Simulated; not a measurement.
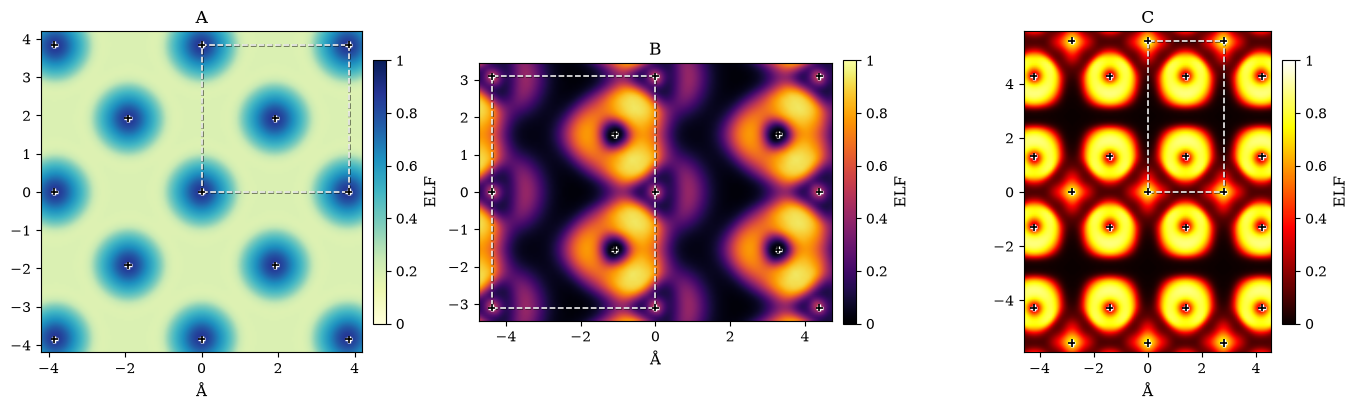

The ELF of 3 systems, each on a plane through atoms (crosses mark nuclei in the plane).

All numbers below come from DFT PBE, scalar-relativistic, plane waves, PAW.

System 1: Ag, the (001) plane of the conventional cell. Space group Fm-3m; a structure from a database of computed crystals, not necessarily the ambient phase; computed pressure about 40 GPa in this cell; computed without spin polarisation.

```
Ag
1.0
     3.84500    0.00000    0.00000
     0.00000    3.84500    0.00000
     0.00000    0.00000    3.84500
Ag
4
Direct
  0.00000 0.00000 0.00000
  0.50000 0.50000 0.00000
  0.50000 0.00000 0.50000
  0.00000 0.50000 0.50000
```

System 2: NiO$_{2}$, the (101̄) plane of the conventional cell. Space group C2/m; not relaxed (largest force 1.8 eV/Å); computed pressure about −10 GPa in this cell; computed without spin polarisation.

```
Ni O
1.0
     4.87540    0.00000    0.00000
     0.00000    2.81410    0.00000
    -1.60732    0.00000    4.52531
Ni O
2 4
Direct
  0.00000 0.00000 0.00000
  0.50000 0.50000 0.00000
  0.23800 0.50000 0.23100
  0.73800 0.00000 0.23100
  0.26200 0.00000 0.76900
  0.76200 0.50000 0.76900
```

System 3: SiC, the (011) plane of the conventional cell. Space group F-43m; a structure from a database of computed crystals, not necessarily the ambient phase.

```cif
data_structure
_symmetry_space_group_name_H-M 'P 1'
_symmetry_Int_Tables_number 1
_cell_length_a 4.3797
_cell_length_b 4.3797
_cell_length_c 4.3797
_cell_angle_alpha 90.000
_cell_angle_beta 90.000
_cell_angle_gamma 90.000
_cell_volume 84.01
loop_
_atom_site_label
_atom_site_type_symbol
_atom_site_fract_x
_atom_site_fract_y
_atom_site_fract_z
_atom_site_occupancy
Si1 Si 0.25000 0.75000 0.25000 1
Si2 Si 0.75000 0.75000 0.75000 1
Si3 Si 0.75000 0.25000 0.25000 1
Si4 Si 0.25000 0.25000 0.75000 1
C1 C 0.50000 0.50000 0.00000 1
C2 C 0.00000 0.50000 0.50000 1
C3 C 0.00000 0.00000 0.00000 1
C4 C 0.50000 0.00000 0.50000 1
```

**Match each panel to its system.**

Panel A is system 1, Ag: the plane holds Ag. Ag–Ag (2.72 Å): the ELF is about 0.20 at the midpoint: no localised pair shows between them. Panel B is system 3, SiC: the plane holds Si and C. Si–C (1.90 Å): the ELF peaks at about 0.95 between the atoms (localised, covalent bonding). Panel C is system 2, NiO$_{2}$: the plane holds Ni and O. Ni–O (1.92 Å): the ELF peaks at about 0.85 in the valence shell of O, 0.6 Å from its nucleus, and is about 0.30 at the midpoint (no shared electron pair shows on this line).

Run times: 3 timed runs behind this took 3.3 to 9.4 s of wall time each, on 1 to 4 threads of Arm Neoverse V1 or Arm Neoverse V2. For example: PBE cell relaxation (2 atoms), 3.3 s on 4 threads; PBE single point (3 atoms), 9.4 s on one thread. Launch command of the longest: `dft run input.yaml --threads 1 --pin off --max-ram 2560MiB --backend cpu --events-out ev --progress --plain --runs-dir out`. Each time covers all that its run computed. The hosts were shared, and the program was a development build.
